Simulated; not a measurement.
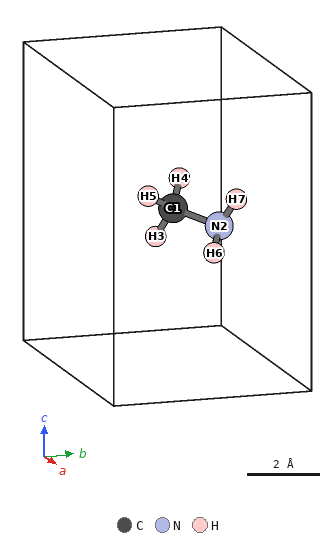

*The structure as given in the input (ball-and-stick view of the cell of the calculation, with the vacuum cut short, seen slightly off an axis; atoms are numbered from 1 in the order of the input).*

Near neighbours in the crystal (not all of them lie inside the picture): C has 3 H at 1.10 Å and 1 N at 1.47 Å; N has 1 C at 1.47 Å and 2 H at 1.02 to 1.03 Å; H has 1 C at 1.10 Å; H has 1 N at 1.02 to 1.03 Å.

**Run report: CH$_{5}$N, single-point calculation**

System: CH$_{5}$N (molecule in a box, 7 atoms in the cell).
Method: DFT PBE+D3(BJ), scalar-relativistic, plane waves, PAW, no spin polarisation.

The structure derives from an entry of the Crystallography Open Database. It belongs to a series of runs on one base structure; here: the molecular layer at its places in the relaxed adsorbed structure. Figures and captions count atoms from 1; the log counts them from 0 in places.

### Input
```yaml
crystal:
  lattice:
    - [8.22579208, 0.0, 0.0]
    - [0.0, 5.8165133604, 0.0]
    - [0.0, 0.0, 26.38384406]
  atoms:
    - { symbol: C, position: [0.4278013641, 0.5611345733, 0.635235709] }
    - { symbol: "N", position: [0.5472331818, 0.7396849539, 0.6217050187] }
    - { symbol: H, position: [0.3648418062, 0.5021092647, 0.6009318986] }
    - { symbol: H, position: [0.3350805278, 0.6355934965, 0.6602926138] }
    - { symbol: H, position: [0.481475412, 0.4111343039, 0.6547274448] }
    - { symbol: H, position: [0.639447494, 0.6711785327, 0.6000577715] }
    - { symbol: H, position: [0.6012879709, 0.802356943, 0.6536873196] }
basis:
  ecutwfc: 420
kpoints:
  mp_grid: { grid: [2, 3, 1] }
hamiltonian:
  xc: pbe
  dispersion: d3bj
scf:
  occupations: { method: gaussian, width: 0.05 }
output:
  forces: true
  eigenvalues: true
  write_density: true
  volumetric_format: npy
efield:
  axis: 3
  dipole_correction: true
  ramp_width: 0.04
```

Command:
```bash
dft run input.yaml --threads 4 --pin off --max-ram 10240MiB --backend cpu --events-out ev --progress --plain --runs-dir out
```

### Log
```
Engine: dft, aarch64-unknown-linux-gnu
Pseudopotentials: kind: paw
Pseudopotential: C, paw, valence charge 4, recommended cutoff 420 eV (normal), C.paw
Pseudopotential: N, paw, valence charge 5, recommended cutoff 420 eV (normal), N.paw
Pseudopotential: H, paw, valence charge 1, recommended cutoff 420 eV (normal), H.paw
Functional definition: PBE
  parameter kappa = 0.804
  parameter beta = 0.06672455060314922
  exchange = pbe_x(kappa = kappa, mu = beta*pi^2/3)
  correlation = pbe_c(beta = beta)
Crystal: 7 atoms, lattice volume = 1262.346 Å³
Basis set: ecut = 420 eV, 24721 PW (Γ), exchange–correlation on 120×80×360 points (8 copies of the dense FFT grid, shifted against one another)
Bands: 14, of which v1, the nominal top of the filled ones, is band 7 counted from 1 (6 counted from 0)
Symmetry: 1 space group operations
Space group: P1 (ITA 1), of the structure as read, at distance tolerance 1.1e-4 Å
k-points: 4 of 6 (time reversal used)
Non-local potential: C, projectors of the file, l = 0: 2, l = 1: 2, l = 2: 1
Non-local potential: N, projectors of the file, l = 0: 2, l = 1: 2, l = 2: 1
Non-local potential: H, projectors of the file, l = 0: 2, l = 1: 1
PAW form: soft (Blöchl's): semilocal exchange-correlation on the pseudo side does not see the compensation charge
PAW one-centre angular grid: C, 110 points (default); XC on 64 Gauss nodes
PAW one-centre angular grid: N, 110 points (default); XC on 64 Gauss nodes
PAW one-centre angular grid: H, 110 points (default); XC on 64 Gauss nodes
Initial density: superposition of atomic densities (neutral atoms: chi_scale 0, normalization atom), corrected by the library's trained network
Initial wavefunctions: pseudopotential atomic-orbital guess
Functional: x = pbe(κ = 0.804, μ = 0.2195149727645171), c = pbe(β = 0.06672455060314922)
SCF iter   1: F=—  HF=-715.535791 eV  |F-HF|=—  |Δ(HF+E_count)|=         —  Δρ=1.28e-3  dr2=3.70e-2  ethr=1.77e-3  p=0.071 e·Å  D=1.02e-2 V/Å  ΔV_dip=-0.27 eV  dr2_dipole=1.93e-4  V_vac-E_F(+/−)=3.49/3.76 eV  ⟨swp⟩=8.0  Hψ=457  notcnv=0
efield: sawtooth ramp at fractional position 0.1102 (placed from the atoms, in the widest stretch of the axis that holds none; the zero of the levels goes with the place), width 0.0400; the density the first Hamiltonian is built on has a dipole p = 0.071 e·Å; the dipole correction subtracts the counter field D = 1.02e-2 V/Å, which shifts the + side's vacuum level by -0.27 eV against the − side's; the planar-averaged density in the ramp window peaks in size at 4.3e-7 e/Å³
preconditioner: auto → Resta (q_TF=auto, 1.288 Å⁻¹)  ε∞=1.1  [insulator: Δε(μ)=4.370 eV  Ē_g=9.840 eV  σ=0.050 eV  W_gap=1.00  n_scr=38 (ndim 8)  ℏωp=3.3 eV  f_vac=0.863  D(μ)=0.00/eV (n_scr^D=0)  ε∞_Penn≈1.1  vacuum switching on, ρ_ref=7.0e-3 e/Å³]
SCF iter   2: F=—  HF=-715.533160 eV  |F-HF|=—  |Δ(HF+E_count)|=   2.63e-3  Δρ=7.63e-4  dr2=6.75e-3  ethr=2.64e-4  p=0.096 e·Å  D=1.38e-2 V/Å  ΔV_dip=-0.36 eV  dr2_dipole=2.96e-5  V_vac-E_F(+/−)=3.19/3.55 eV  ⟨swp⟩=3.0  Hψ=145  notcnv=0  defer=8
SCF iter   3: F=—  HF=-715.534830 eV  |F-HF|=—  |Δ(HF+E_count)|=   1.67e-3  Δρ=2.42e-4  dr2=1.23e-3  ethr=4.82e-5  p=0.107 e·Å  D=1.53e-2 V/Å  ΔV_dip=-0.40 eV  dr2_dipole=1.17e-5  V_vac-E_F(+/−)=3.12/3.53 eV  ⟨swp⟩=2.0  Hψ=90  notcnv=0  defer=8
SCF iter   4: F=—  HF=-715.535995 eV  |F-HF|=—  |Δ(HF+E_count)|=   1.17e-3  Δρ=7.60e-5  dr2=5.56e-5  ethr=8.78e-6  p=0.117 e·Å  D=1.68e-2 V/Å  ΔV_dip=-0.44 eV  dr2_dipole=6.95e-9  V_vac-E_F(+/−)=3.01/3.45 eV  ⟨swp⟩=2.2  Hψ=89  notcnv=0  defer=8
SCF iter   5: F=—  HF=-715.536006 eV  |F-HF|=—  |Δ(HF+E_count)|=   1.02e-5  Δρ=2.82e-5  dr2=6.69e-6  ethr=3.97e-7  p=0.118 e·Å  D=1.69e-2 V/Å  ΔV_dip=-0.44 eV  dr2_dipole=2.93e-9  V_vac-E_F(+/−)=3.00/3.44 eV  ⟨swp⟩=2.0  Hψ=84  notcnv=0  defer=8
SCF iter   6: F=—  HF=-715.536019 eV  |F-HF|=—  |Δ(HF+E_count)|=   1.29e-5  Δρ=7.27e-6  dr2=7.93e-7  ethr=4.78e-8  p=0.118 e·Å  D=1.69e-2 V/Å  ΔV_dip=-0.44 eV  dr2_dipole=3.44e-9  V_vac-E_F(+/−)=2.99/3.44 eV  ⟨swp⟩=2.0  Hψ=72  notcnv=0  defer=8
SCF iter   7: F=-715.536019 eV  HF=-715.536019 eV  |F-HF|=2.66e-8  |Δ(HF+E_count)|=   8.53e-8  Δρ=2.35e-6  dr2=6.59e-8  ethr=7.14e-10  p=0.118 e·Å  D=1.69e-2 V/Å  ΔV_dip=-0.45 eV  dr2_dipole=1.00e-10  V_vac-E_F(+/−)=2.99/3.44 eV  ⟨swp⟩=14.2  Hψ=421  notcnv=0
SCF 1 converged in 7 iterations: F = -715.536019 eV  dr2 = 6.59e-8
  greatest PAW one-centre occupation: 0.791 electrons in one spin orbital (limit 2), on the N atom at site 1 (counted from 0), in its partial waves of l = 0
SCF converged after 7 iterations
Free energy (F): -715.536019 eV
Harris-Foulkes:  -715.536019 eV  (|F-HF|=2.66e-8)
Internal energy: -715.536019 eV  (E = F + TS)
E sigma→0 (E₀):  -715.536019 eV
Fermi energy:    -3.009761 eV
Dipole field:    D = 0.016889 V/Å  (p = 0.117818 e·Å, saw-weighted, corrected)
Work function:   Φ+ = 2.9928 eV   Φ− = 3.4384 eV
Levels:          The Fermi level and band energies are counted from a zero that moves with the ramp; work functions are not
--- Per-component energies (eV) ---
  E_band       = -164.796334
  E_kinetic    = 292.047979
  E_local      = -2623.160756  (includes V_loc(G=0)·N_el)
  E_nonlocal   = 81.081195
  E_hartree    = 1153.955024
  E_xc         = -152.405598
  E_vxc        = -192.741640  (∫ρ·V_xc dr)
  E_paw        = -229.881162  (= ΣΔE_a)
  E_vpaw       = -29.922807  (= ΣTr[D̂ρ^β])
  E_aug_tail   = -0.006759  (compensation charges beyond the density's cutoff)
  E_efield     = 0.000995  (sawtooth field / dipole correction)
  E_vefield    = 0.003455  (∫n·V_field dr)
  E_ewald      = 762.913990
  E_disp       = -0.080927  (pairwise vdW)
  E_smearing   = -0.000000  (= −TS)
  E_closure    = 0.000000  (closes the sum)
  Σ components = -715.536019   (vs F -715.536019, Δ=0.00e0)
--- Forces (eV/Å), atoms counted from 1 ---
  atom   1  C      0.24842971     0.10037708     0.03092140
  atom   2  N      0.09720789    -0.06905176    -0.16902416
  atom   3  H      0.06722488    -0.04654505     0.00906714
  atom   4  H      0.02477875     0.03884615    -0.00427951
  atom   5  H     -0.13050799    -0.08936811    -0.05049040
  atom   6  H     -0.31160361     0.09764508     0.20922523
  atom   7  H      0.00458253    -0.03182994    -0.02554483
  max |Σ_I F_I| component: 1.25e-4 eV/Å
--- Band table (eV) ---
  k-point 0: bands = ["-21.3736", "-15.8781", "-11.6202", "-10.3807", "-9.4714", "-8.5079", "-5.1946", "-0.8808", "-0.0121", "0.2115", "0.7100", "0.7286", "0.8935", "1.3627"]
  k-point 1: bands = ["-21.3724", "-15.8826", "-11.6244", "-10.3766", "-9.4864", "-8.5022", "-5.1410", "-0.4603", "0.4466", "0.6813", "0.8371", "1.1828", "1.2447", "1.4251"]
  k-point 2: bands = ["-21.3736", "-15.8782", "-11.6201", "-10.3805", "-9.4707", "-8.5082", "-5.1932", "-0.5898", "-0.1989", "0.4627", "0.6156", "0.7374", "0.8112", "1.2336"]
  k-point 3: bands = ["-21.3723", "-15.8827", "-11.6243", "-10.3766", "-9.4858", "-8.5024", "-5.1392", "-0.2147", "0.2642", "0.8856", "1.0840", "1.1844", "1.2685", "1.2962"]
```

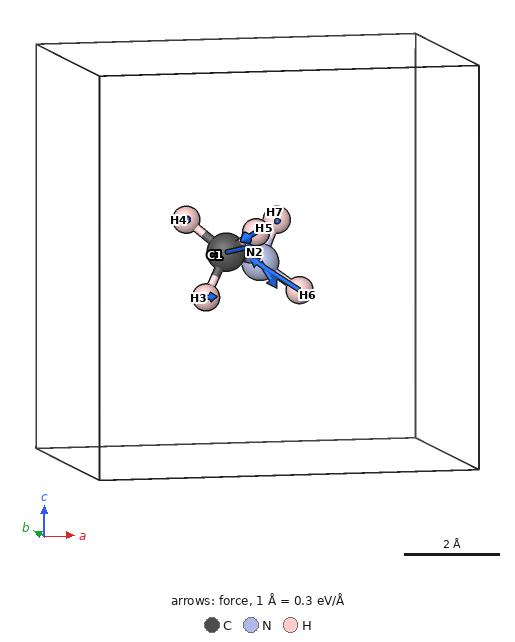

*Forces on the atoms as blue arrows (ball-and-stick view of the cell of the calculation, with the vacuum cut short, seen slightly off an axis; atoms are numbered from 1 in the order of the input).*

The largest act on H6 (0.39 eV/Å); C1 (0.27 eV/Å); N2 (0.21 eV/Å); H5 (0.17 eV/Å). The geometry is not a stationary point of this energy.

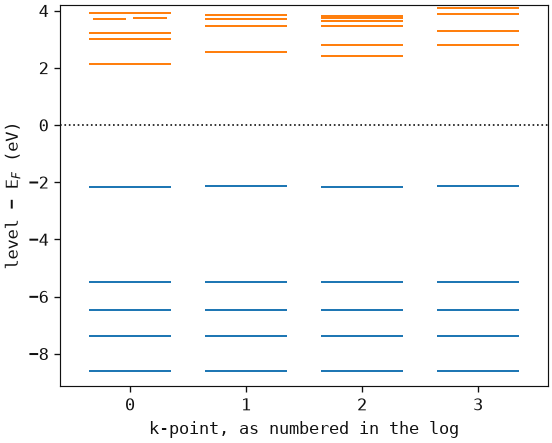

*Kohn–Sham levels near the Fermi level (dotted) at the few k-points that the log prints; levels within 0.02 eV of each other stand side by side.*

Among these points the highest filled and lowest empty levels are 4.26 eV apart, which is the gap on the mesh.

### Results in brief

- outcome: converged
- electrons treated: 14
- free energy: −715.5360 eV
- Fermi energy: −3.010 eV
- gap on the k-point mesh: 4.26 eV
- largest force (length of the vector): 0.388 eV/Å
- hardware: 4 threads of Arm Neoverse V1, 24 GiB of memory available, shared host
- wall time: 3.5 s (CPU time 11 s)
- peak memory: 1 GiB
